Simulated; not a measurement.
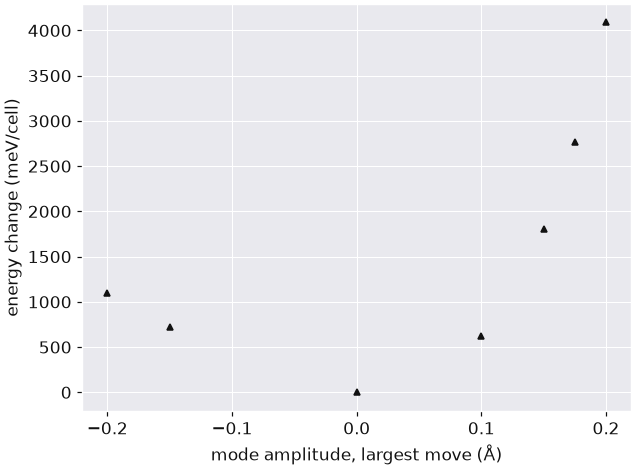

The picture above shows the energy change against mode amplitude for MgO₂, space group R-3m (No. 166).

Starting cell:
```xyz
3
Lattice="1.6048 0.9265 3.4940 -1.6048 0.9265 3.4940 0.0000 -1.8530 3.4940" Properties=species:S:1:pos:R:3 pbc="T T T"
Mg    0.0000    0.0000    0.0000
O     0.0000    0.0000    4.4945
O     0.0000    0.0000    5.9874
```

Displacement pattern for amplitude 1 (x, y, z for each atom, in the order of the cell):
```json
{"atom": "Mg1", "x": "0.00", "y": "0.00", "z": "0.00"}
{"atom": "O2", "x": "0.00", "y": "0.00", "z": "1.00"}
{"atom": "O3", "x": "0.00", "y": "0.00", "z": "-1.00"}
```

Computed with an electronic-structure code: a normal mode of the cell frozen into a crystal at growing amplitude, by plane-wave density functional theory with PAW datasets, free energies less that of the undisturbed cell; scalar-relativistic. Level: PBEsol, no spin polarisation.

- wave cutoff: 420 eV
- k mesh: 12×12×12
- occupations: Gaussian
- smearing width: 0.05 eV
- k shift: (0, 0, 0) (mesh steps)
- start: as given

The points at mode amplitude −0.100 Å, −0.050 Å and 0.050 Å are left out of the plot. What values does the calculation give there?

```csv
"mode amplitude, largest move (Å)",energy change (meV/cell)
-0.100,387.0
-0.050,126.7
0.050,109.3
```

Keep in mind: reference crystal is not relaxed.

Time and hardware: 10 of the runs behind this (PBEsol single point; inputs of 3 atoms) took 1.9 to 3.6 s of wall time each (median 2 s), on 1 to 2 threads of Intel Xeon Platinum 8259CL (Skylake/Cascade Lake) or Intel Xeon at 2.7 GHz. The hosts were shared with other jobs. The program was a development build.
